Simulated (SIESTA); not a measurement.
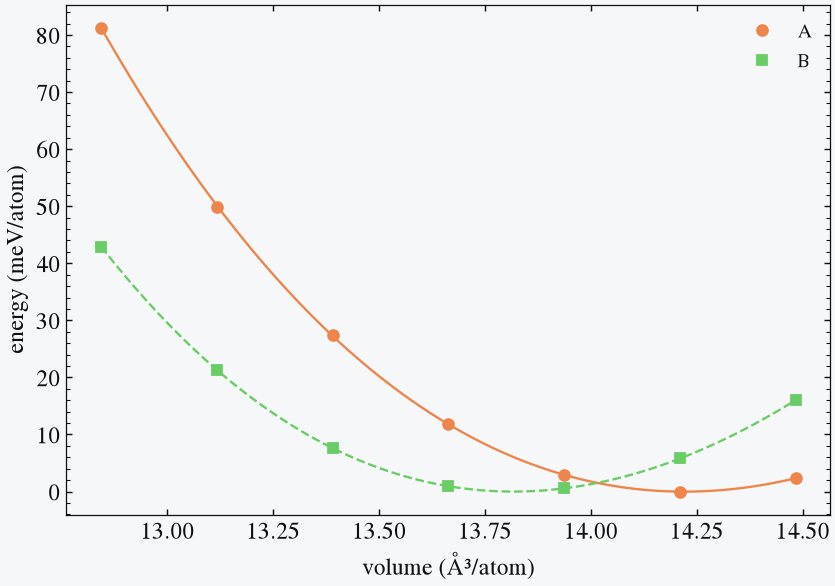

The figure compares two calculations of the energy against volume, each curve from its own zero. The first is for SnO₂, space group I4_1/amd (No. 141).

The cell holds 6 atoms.

Computed with SIESTA 5.4.2: DFT in numerical atomic orbitals with pseudopotentials, no spin polarisation; energies at scaled volumes of the given cell, shape and fractions fixed, counted from the fit's minimum, third-order Birch-Murnaghan fit. Level: LDA.

- k mesh: 7×7×7
- occupations: Fermi–Dirac
- smearing width: 0.05 eV
- potentials: PseudoDojo 0.4 standard, converted to PSML, two zetas on semicore shells
- program settings: basis DZP, mesh cutoff 800 Ry

In the second, the level changes from LDA to PBEsol.

### Which of A and B is the second calculation, and what did the change do?

A. The equilibrium volume rises from 13.82 to 14.22 Å³/atom (+2.9 %) and the bulk modulus falls from 175 to 161 GPa (−8.0 %).

For both, limits of the calculation: mulliken charges of long orbitals; the atomic fractions, and in a volume scan the shape, are frozen while scaling, which makes layered, chain and framework solids too stiff.

V0 and the bulk modulus come from third-order Birch–Murnaghan fits.

Wall time of the runs with 6 atoms in the input: LDA single point (7 runs), 87 s to 1.9 min each; PBEsol single point (7 runs), 91 s to 1.9 min each; LDA equation of state, 11 min; PBEsol equation of state, 12 min. They ran on one thread of Intel Xeon 6975P-C (Granite Rapids). This isn't a like-for-like benchmark. The hosts were shared with other jobs, which can slow a run.
